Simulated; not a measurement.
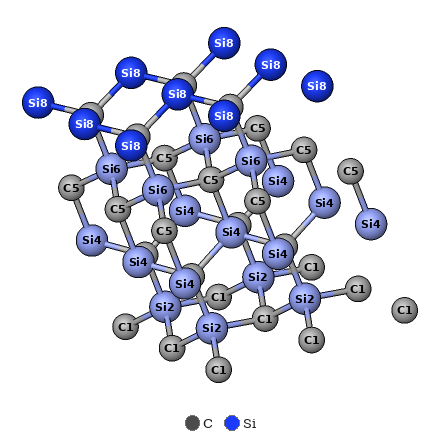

The system is Cl on a SiC(001) slab cut from the P6_3mc phase, its upper half relaxed before the scan (8 atoms of substrate and one adsorbate in a 1 × 1 cell); the picture shows it without the atoms that are moved over the map. Cl is moved over the surface cell; relaxed at each place: the height of the adsorbate's atoms; substrate rigid; the origin of the map has the adsorbate above Si8. Places are given modulo a cell vector. The map is drawn in real space over the plane of the surface. The grid has 6 × 6 points; 10 points were computed and 26 follow by symmetry. Energies are in eV, from the lowest grid point. With one adsorbate in each 1 × 1 cell, its nearest image is 3.1 Å away, so neighbouring adsorbates interact. The calculation used an electronic-structure code, DFT PBE, scalar-relativistic, plane waves, PAW. Settings: cutoff 420 eV, k-mesh 9×9×1, gaussian smearing 0.05 eV, spin-polarised.

Range: position of Cl9 along the first surface vector from 0.000 to 0.833; position of Cl9 along the second surface vector from 0.000 to 0.833.

Q: What landscape does the calculation give?

A: The lowest grid point is at the top site over a surface Si atom, (0/6, 0/6) of the cell vectors. The highest grid point, a threefold hollow over a second-layer C atom, (2/6, 4/6) of the cell vectors, lies 1.77 eV above the lowest. On the interpolated surface the easiest way out of the lowest well to its copy in the next cell or period passes a barrier of about 0.73 eV. At the lowest point the adsorbate has 1 Si at 2.05 Å as nearest neighbours, at the highest 1 C at 2.64 Å. Its relaxed height above the top atom is 2.05 Å at the lowest and 2.07 Å at the highest point.

| second ↓, first → | 0/6 | 1/6 | 2/6 | 3/6 | 4/6 | 5/6 |
| --- | --- | --- | --- | --- | --- | --- |
| 5/6 | 0.16 | 0.60 | 1.31 | 1.31 | 0.60 | 0.16 |
| 4/6 | 0.62 | 1.31 | 1.77 | 1.31 | 0.62 | 0.37 |
| 3/6 | 0.96 | 1.31 | 1.31 | 0.96 | 0.68 | 0.68 |
| 2/6 | 0.62 | 0.60 | 0.62 | 0.68 | 0.73 | 0.68 |
| 1/6 | 0.16 | 0.16 | 0.37 | 0.68 | 0.68 | 0.37 |
| 0/6 | 0.00 | 0.16 | 0.62 | 0.96 | 0.62 | 0.16 |

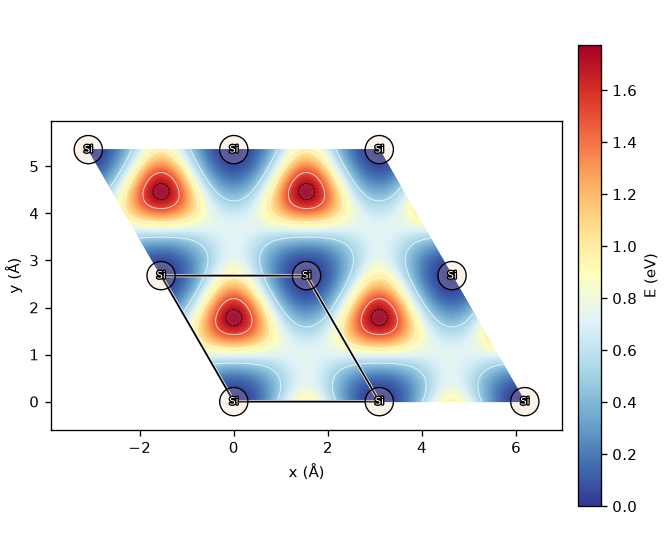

The picture shows a smooth colour map with a few white contour lines, labelled circles for the atoms of the top layer and small ones for the second layer, the outline of one cell of the 2 × 2 shown. Between grid points the surface is interpolated.

Time for the 10 points that were run: 19 min on 1 thread of Intel(R) Xeon(R) 6975P-C (Granite Rapids), on a shared host.

PAW datasets: the set soft_1.
